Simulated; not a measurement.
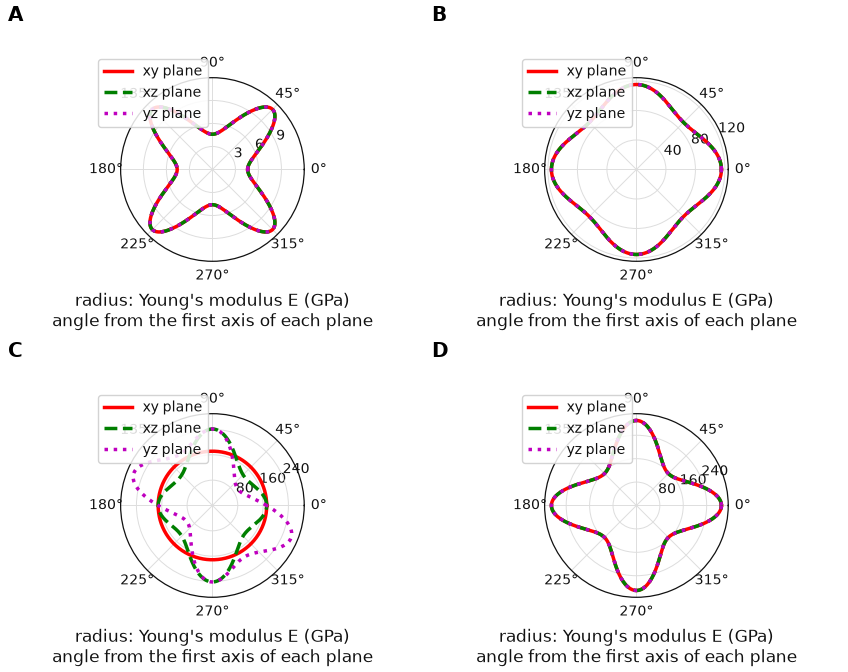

Each panel shows the Young's modulus as a function of direction in the xy, xz and yz planes for one of these solids: CaS, Fm-3m (No. 225), 23.3 Å³/atom; CeO₂, Fm-3m (No. 225), 13.6 Å³/atom; LaAs, F-43m (No. 216), 39.4 Å³/atom; LaGaO₃, R-3c (No. 167), 12.2 Å³/atom.

Method: plane-wave density functional theory, PAW datasets, Gaussian smearing 0.05 eV: elastic constants from the stress of strained cells with relaxed atoms, Voigt order in the Cartesian frame of the cell vectors, engineering shear strains. Level: PBE, no spin polarisation.

Q: Match the panels to the solids.

A: A is LaAs (E along x, y, z: 4.59, 4.59, 4.59 GPa); B is CaS (E along x, y, z: 115, 115, 115 GPa); C is LaGaO₃ (E along x, y, z: 171, 171, 241 GPa); D is CeO₂ (E along x, y, z: 290, 290, 290 GPa).

Cost: 4 timed runs behind this (PBE elastic-constant; inputs of 2 to 10 atoms) needed 10 s to 7.2 min of wall time each, on 2 to 4 threads of various Arm Neoverse processors. The hosts were shared with other jobs. The program was a development build.
